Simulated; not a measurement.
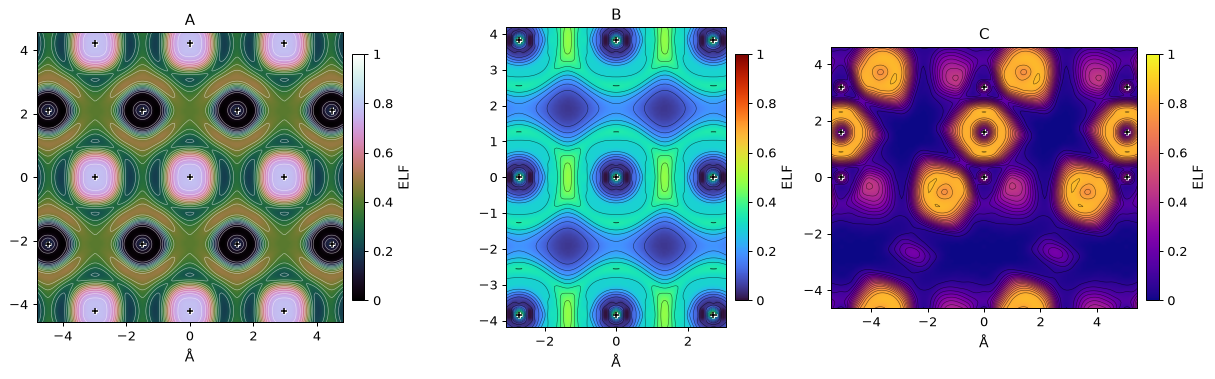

The electron localisation function of 3 systems, each on a plane through atoms (crosses mark nuclei in the plane).

Level of theory: Kohn-Sham DFT of a periodic cell, PBE, built-in PAW.

System 1: AlRh, the (101̄) plane of the conventional cell. Space group Pm-3m; a structure from a database of computed crystals, not necessarily the ambient phase; computed pressure about 5 GPa in this cell.

System 2: Ga, the (101) plane of the conventional cell. Space group Pm-3m; a generated structure, not necessarily the stable one.

```yaml
crystal:
  lattice:
    - [2.71648, 0.00000, 0.00000]
    - [0.00000, 2.71648, 0.00000]
    - [0.00000, 0.00000, 2.71648]
  atoms:
    - { symbol: Ga, position: [0.00000, 0.00000, 0.00000] }
```

System 3: SiO2, the (010) plane of the conventional cell. Space group P6₃22; a structure from a database of computed crystals, not necessarily the ambient phase; computed pressure about 4 GPa in this cell; the program warned that the cutoff is below the recommended one.

Match each panel to its system.

Panel A is system 1, AlRh: the plane holds Rh and Al. Al–Rh (2.58 Å): the ELF is about 0.35 at the midpoint. Panel B is system 2, Ga: the plane holds Ga. Ga–Ga (2.72 Å): the ELF is about 0.50 at the midpoint. Panel C is system 3, SiO2: the plane holds Si and O. Si–O (1.60 Å): the ELF peaks at about 0.85 between the atoms (a polar covalent bond).

Time and hardware: 3 timed runs behind this (PBE single point) took 0.82 to 4.8 s of wall time each, on 2 to 4 threads of Arm Neoverse V1. Launch command of the longest: `dft run input.yaml --threads 4 --pin off --max-ram 11264MiB --backend cpu --events-out ev --progress --plain --runs-dir out`. The hosts were shared, and the program was a development build.
